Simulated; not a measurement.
# ZrO₂: single-point calculation

- system: ZrO₂ (12 atoms in the cell)
- method: DFT r2SCAN, scalar-relativistic, plane waves, PAW, no spin polarisation

The structure derives from an entry of the Crystallography Open Database. It belongs to a series of runs on one base structure; here: all atoms moved at random (sigma 0.1 A a component), cell strained at random (sigma 0.05). Figures and captions count atoms from 1; the log counts them from 0 in places.

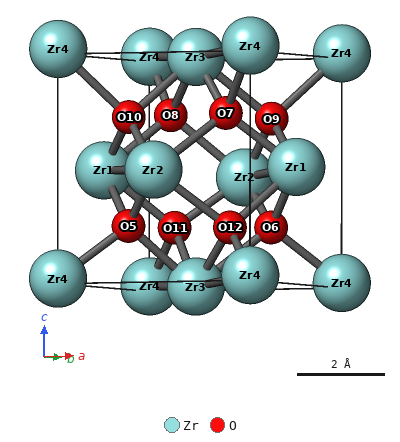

**Figure 1.** The structure as given in the input (ball-and-stick view of the cell of the calculation, seen at an oblique angle; atoms are numbered from 1 in the order of the input). An atom can appear more than once, as a periodic image.

Key numbers:

| quantity | value |
| --- | --- |
| outcome | converged |
| space group (tolerance 0.01 Å) | P1 (1) |
| electrons treated | 96 |
| free energy | −21335.3182 eV |
| Fermi energy | 18.022 eV |
| gap on the k-point mesh | 0.81 eV |
| pressure | 110.51 GPa |
| largest force (length of the vector) | 8.519 eV/Å |
| hardware | 1 thread of Intel Xeon @ 2.70GHz, 189 GiB of memory available, shared host |
| wall time | 1.8 min |
| peak memory | 0.96 GiB |

Input:
```yaml
crystal:
  lattice:
    - [4.7488375008, -0.3701005224, -0.0019588524]
    - [0.3701005224, -4.2296997479, 0.0035144584]
    - [0.0019588524, 0.0035144584, -5.3338712522]
  atoms:
    - { symbol: Zr, position: [-0.0019553081, 0.5089125536, 0.510822793] }
    - { symbol: Zr, position: [0.5103415983, -0.0273788581, 0.4883076094] }
    - { symbol: Zr, position: [0.4877922246, 0.4847763716, -0.0034090196] }
    - { symbol: Zr, position: [-0.0003829334, 0.00383844, 0.0222444038] }
    - { symbol: O, position: [0.258769714, 0.2291162448, 0.2550537392] }
    - { symbol: O, position: [0.7532859892, 0.748419864, 0.258732283] }
    - { symbol: O, position: [0.731477766, 0.2995294974, 0.7426675187] }
    - { symbol: O, position: [0.2114678573, 0.7895203968, 0.7567790143] }
    - { symbol: O, position: [0.7550081287, 0.750194388, 0.7329552646] }
    - { symbol: O, position: [0.2614551593, 0.2255633856, 0.7294989798] }
    - { symbol: O, position: [0.2514488124, 0.7476498477, 0.2649652107] }
    - { symbol: O, position: [0.7812909916, 0.2398578687, 0.2413822031] }
basis:
  ecutwfc: 500
kpoints:
  mp_grid: { grid: [6, 6, 6] }
hamiltonian:
  xc: r2scan
scf:
  occupations: { method: gaussian, width: 0.05 }
output:
  forces: true
  stress: true
  eigenvalues: true
```

Launched with:
```bash
dft run input.yaml --threads 1 --pin off --max-ram 2560MiB --backend cpu --events-out ev --progress --plain --runs-dir out
```

What the program printed:
```
Engine: dft, x86_64-unknown-linux-gnu
Pseudopotentials: kind: paw
Pseudopotential: Zr, paw, valence charge 12, recommended cutoff 500 eV (meta_gga), Zr.paw
Pseudopotential: O, paw, valence charge 6, recommended cutoff 500 eV (meta_gga), O.paw
Functional definition: r2SCAN
  parameter k0 = 0.174
  parameter k1 = 0.065
  parameter a1 = 4.9479
  exchange = r2scan_x(k0 = k0, k1 = k1, a1 = a1)
  correlation = r2scan_c
Crystal: 12 atoms, lattice volume = 106.406 Å³
Basis set: ecut = 500 eV, 2711 PW (Γ), exchange–correlation on 144×128×160 points (64 copies of the dense FFT grid, shifted against one another)
Bands: 60, of which v1, the nominal top of the filled ones, is band 48 counted from 1 (47 counted from 0)
Symmetry: 1 space group operations
Space group: P1 (ITA 1), of the structure as read, at distance tolerance 4.7e-5 Å
k-points: 112 of 216 (time reversal used)
Non-local potential: Zr, projectors of the file, l = 0: 3, l = 1: 2, l = 2: 2, l = 3: 2
Non-local potential: O, projectors of the file, l = 0: 2, l = 1: 2, l = 2: 1
PAW form: soft (Blöchl's): semilocal exchange-correlation on the pseudo side does not see the compensation charge
PAW frozen core: Zr, regenerated for the run's functional (the file was generated under x = pbe(κ = 0.804, μ = 0.2195149727645171), c = pbe(β = 0.06672455060314922))
PAW frozen core: O, regenerated for the run's functional (the file was generated under x = pbe(κ = 0.804, μ = 0.2195149727645171), c = pbe(β = 0.06672455060314922))
PAW one-centre angular grid: Zr, 590 points (default); XC on 160 Gauss nodes
PAW one-centre angular grid: O, 302 points (default); XC on 160 Gauss nodes
Initial density: superposition of atomic densities (neutral atoms: chi_scale 0, normalization atom), corrected by the library's trained network
Initial wavefunctions: pseudopotential atomic-orbital guess
Functional: x = r2scan, c = r2scan; τ floored in thin density (d = 2e-4 eV/Å³)
SCF iter   1: F=—  HF=-21334.791700 eV  |F-HF|=—  |Δ(HF+E_count)|=         —  Δρ=2.16e-2  dr2=5.06e-1  dr2_τ=1.60e0  ethr=1.77e-3  ⟨swp⟩=6.1  Hψ=24605  notcnv=0  defer=50
preconditioner: auto → Resta (q_TF=auto, 2.682 Å⁻¹)  ε∞=4.3  [insulator: Δε(μ)=1.060 eV  Ē_g=18.663 eV  σ=0.050 eV  W_gap=1.00  n_scr=30 (ndim 8)  ℏωp=33.8 eV  f_vac=0.002  D(μ)=0.00/eV (n_scr^D=0)  ε∞_Penn≈4.3]
SCF iter   2: F=—  HF=-21335.316737 eV  |F-HF|=—  |Δ(HF+E_count)|=   5.25e-1  Δρ=9.15e-3  dr2=4.30e-2  dr2_τ=1.52e-2  ethr=5.27e-4  ⟨swp⟩=2.0  Hψ=11903  notcnv=0  defer=740
SCF iter   3: F=—  HF=-21335.317586 eV  |F-HF|=—  |Δ(HF+E_count)|=   8.49e-4  Δρ=3.88e-3  dr2=6.31e-3  dr2_τ=1.11e-3  ethr=4.48e-5  ⟨swp⟩=2.9  Hψ=11719  notcnv=0  defer=404
automatic band count: iteration 3 solves 57 bands in place of 60: the levels show a gap, and the empty bands left out lie too high to hold charge; the band table lists the bands solved (type scf.n_extra_bands for more)
SCF iter   4: F=—  HF=-21335.318280 eV  |F-HF|=—  |Δ(HF+E_count)|=   6.94e-4  Δρ=1.08e-3  dr2=9.02e-4  dr2_τ=1.91e-4  ethr=6.57e-6  ⟨swp⟩=2.9  Hψ=11299  notcnv=0  defer=404
SCF iter   5: F=—  HF=-21335.318207 eV  |F-HF|=—  |Δ(HF+E_count)|=   7.33e-5  Δρ=2.70e-4  dr2=5.06e-5  dr2_τ=7.18e-6  ethr=9.39e-7  ⟨swp⟩=2.0  Hψ=9516  notcnv=0  defer=404
SCF iter   6: F=—  HF=-21335.318229 eV  |F-HF|=—  |Δ(HF+E_count)|=   2.21e-5  Δρ=5.96e-5  dr2=2.62e-6  dr2_τ=3.56e-7  ethr=5.27e-8  ⟨swp⟩=2.7  Hψ=10791  notcnv=0  defer=404
SCF iter   7: F=—  HF=-21335.318229 eV  |F-HF|=—  |Δ(HF+E_count)|=   5.52e-7  Δρ=3.14e-5  dr2=7.77e-7  dr2_τ=1.30e-7  ethr=2.72e-9  ⟨swp⟩=2.0  Hψ=9981  notcnv=0  defer=404
SCF iter   8: F=-21335.318229 eV  HF=-21335.318229 eV  |F-HF|=1.21e-9  |Δ(HF+E_count)|=   1.30e-7  Δρ=6.10e-6  dr2=2.53e-8  dr2_τ=4.13e-9  ethr=1.04e-10  ⟨swp⟩=8.9  Hψ=31127  notcnv=0
SCF 1 converged in 8 iterations: F = -21335.318229 eV  dr2 = 2.53e-8
  greatest PAW one-centre occupation: 0.996 electrons in one spin orbital (limit 2), on the Zr atom at site 1 (counted from 0), in its partial waves of l = 1
SCF converged after 8 iterations
Free energy (F): -21335.318229 eV
Harris-Foulkes:  -21335.318229 eV  (|F-HF|=1.21e-9)
Internal energy: -21335.318229 eV  (E = F + TS)
E sigma→0 (E₀):  -21335.318229 eV
Fermi energy:    18.021703 eV
--- Per-component energies (eV) ---
  E_band       = 51.431161
  E_kinetic    = 2871.926724
  E_local      = -4026.199875  (includes V_loc(G=0)·N_el)
  E_nonlocal   = 687.530415
  E_hartree    = 1389.959117
  E_xc         = -1247.494710
  E_vxc        = -1741.209266  (∫ρ·V_xc dr)
  E_paw        = -13170.119761  (= ΣΔE_a)
  E_vpaw       = -624.629881  (= ΣTr[D̂ρ^β])
  E_aug_tail   = 0.008556  (compensation charges beyond the density's cutoff)
  E_vtau       = 104.085882  (kinetic-family band-sum trace: ∫τ·v_τ [+ j·A + Jᵃ·Aᵃ] dr)
  E_ewald      = -7840.014202
  E_core_change = -0.914494  (= ΣΔE_core)
  E_smearing   = -0.000000  (= −TS)
  E_closure    = 0.000000  (closes the sum)
  Σ components = -21335.318229   (vs F -21335.318229, Δ=0.00e0)
--- Forces (eV/Å), atoms counted from 1 ---
  atom   1  Zr     4.33798768     2.74500989     0.71129946
  atom   2  Zr    -2.80297200    -3.12946356    -1.92669051
  atom   3  Zr    -1.77388007    -0.10723292    -0.22686448
  atom   4  Zr     1.41913132     1.64952584     3.32977416
  atom   5  O      0.76074651    -3.24303265     4.32528688
  atom   6  O      0.89061333     2.04765135     5.66387555
  atom   7  O      1.33858928     5.87202628     1.23401264
  atom   8  O      3.05269025     6.47844661     2.53291246
  atom   9  O     -1.70770808    -4.84643499    -5.21223526
  atom  10  O     -0.10196169    -5.29052374    -3.63907734
  atom  11  O     -0.10750860     2.10325892    -1.68327069
  atom  12  O     -5.30581002    -4.27920957    -5.10915301
  max |Σ_I F_I| component: 1.30e-4 eV/Å
--- Stress (GPa, compression-positive) ---
      113.037895      39.563395      19.178383
       39.563393     169.111805      13.822816
       19.178383      13.822819      49.373373
  P = ⅓ Tr σ = 110.5077 GPa (1105.077 kbar)
--- Band table (eV; the first three rows and the last of 112) ---
  k-point 0: bands = ["-33.2052", "-32.6930", "-32.6046", "-32.3660", "-12.5818", "-12.3730", "-12.1628", "-10.7021", "-10.5756", "-10.5455", "-10.3191", "-10.2216", "-10.1757", "-10.0651", "-9.8705", "-9.7263", "-4.6588", "-3.9326", "-2.6780", "-1.9630", "-0.9120", "-0.8010", "-0.3524", "0.0028", "8.0109", "8.3140", "8.5870", "8.8021", "9.4103", "9.7766", "10.9371", "11.0294", "11.4301", "11.8914", "12.2877", "12.6677", "13.1413", "13.2165", "13.6457", "13.7218", "14.1525", "14.7277", "15.0750", "15.9553", "16.1636", "16.8038", "17.4626", "17.6149", "18.4285", "19.1936", "19.9657", "20.4318", "21.2534", "21.3986", "22.4195", "22.8345", "23.1007"]
  k-point 1: bands = ["-33.2039", "-32.6887", "-32.6105", "-32.3661", "-12.5389", "-12.3149", "-12.1295", "-10.7594", "-10.6843", "-10.5551", "-10.3542", "-10.2415", "-10.1827", "-10.0658", "-9.8855", "-9.7343", "-4.4120", "-3.7729", "-2.6188", "-1.9656", "-1.0859", "-0.8919", "-0.4209", "-0.1126", "8.1482", "8.4815", "8.6930", "9.0350", "9.6650", "9.8914", "10.6815", "10.7563", "11.4654", "11.5886", "12.1203", "12.3378", "13.1515", "13.2507", "13.5624", "13.7303", "14.0498", "14.4985", "15.0599", "15.7610", "16.3420", "16.8879", "17.4913", "17.5834", "18.8410", "19.3366", "20.1225", "20.4954", "21.3208", "21.8430", "22.5610", "22.8380", "23.1712"]
  k-point 2: bands = ["-33.2013", "-32.6772", "-32.6252", "-32.3661", "-12.4404", "-12.2457", "-11.9473", "-11.0988", "-10.7951", "-10.5477", "-10.4395", "-10.2519", "-10.1918", "-10.0615", "-9.9190", "-9.7481", "-3.7951", "-3.3641", "-2.6036", "-2.1327", "-1.3688", "-0.9980", "-0.5934", "-0.4044", "8.5360", "8.9282", "9.0092", "9.6448", "10.0098", "10.1403", "10.3043", "10.4050", "10.8538", "11.4857", "11.6116", "11.9433", "12.3306", "12.9656", "13.4190", "13.6971", "14.2477", "14.6141", "15.0101", "15.4793", "16.5553", "17.0451", "17.4565", "17.5649", "19.4900", "19.7201", "20.4119", "20.6141", "21.4988", "22.1538", "22.9531", "23.3204", "23.4670"]
  k-point 111: bands = ["-33.1881", "-32.6640", "-32.6187", "-32.3938", "-12.6026", "-12.2910", "-11.7835", "-11.7033", "-10.5445", "-10.4799", "-10.3202", "-10.2118", "-10.0512", "-9.9807", "-9.7817", "-9.7419", "-3.9363", "-3.4540", "-3.2820", "-3.1755", "-0.7943", "-0.6243", "-0.4398", "-0.2466", "9.3901", "9.7290", "9.7658", "10.1892", "10.5198", "10.6822", "11.1574", "11.4547", "11.9564", "12.1523", "12.2775", "12.4967", "12.8365", "12.9715", "13.5498", "13.5842", "13.7430", "14.1033", "14.1748", "14.3281", "14.6643", "14.6814", "14.9545", "15.3729", "19.9655", "20.3664", "20.4717", "20.6637", "21.3295", "21.8545", "22.7111", "23.0398", "23.1811"]
```

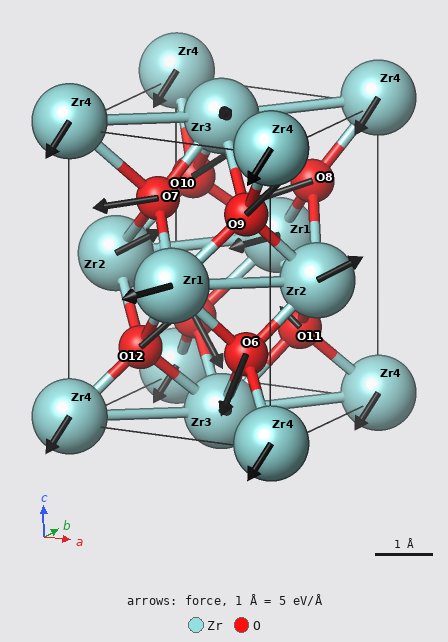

**Figure 2.** Forces on the atoms as black arrows (ball-and-stick view of the cell of the calculation, set on other vectors, seen slightly off an axis; atoms are numbered from 1 in the order of the input). The largest act on O12 (8.52 eV/Å); O8 (7.60 eV/Å); O9 (7.32 eV/Å); O10 (6.42 eV/Å), among others. The geometry is not a stationary point of this energy.

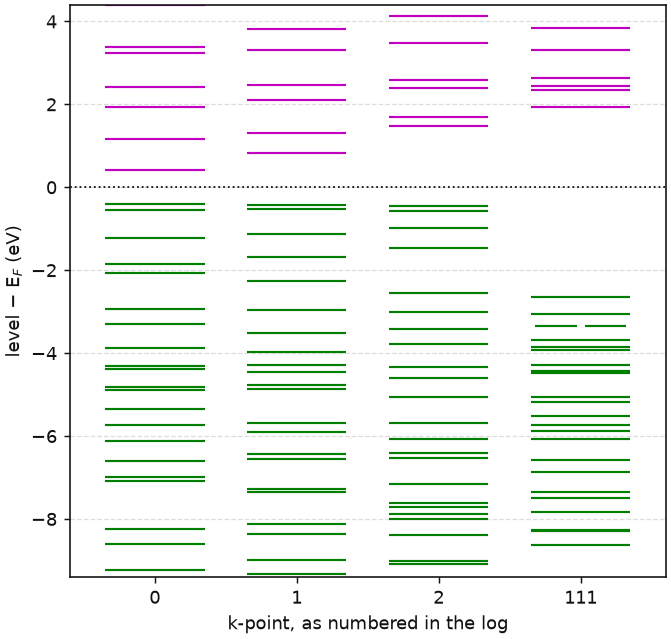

**Figure 3.** Kohn–Sham levels near the Fermi level (dotted) at the few k-points that the log prints; levels within 0.02 eV of each other stand side by side. Among these points the highest filled and lowest empty levels are 0.81 eV apart, which is the gap on the mesh.
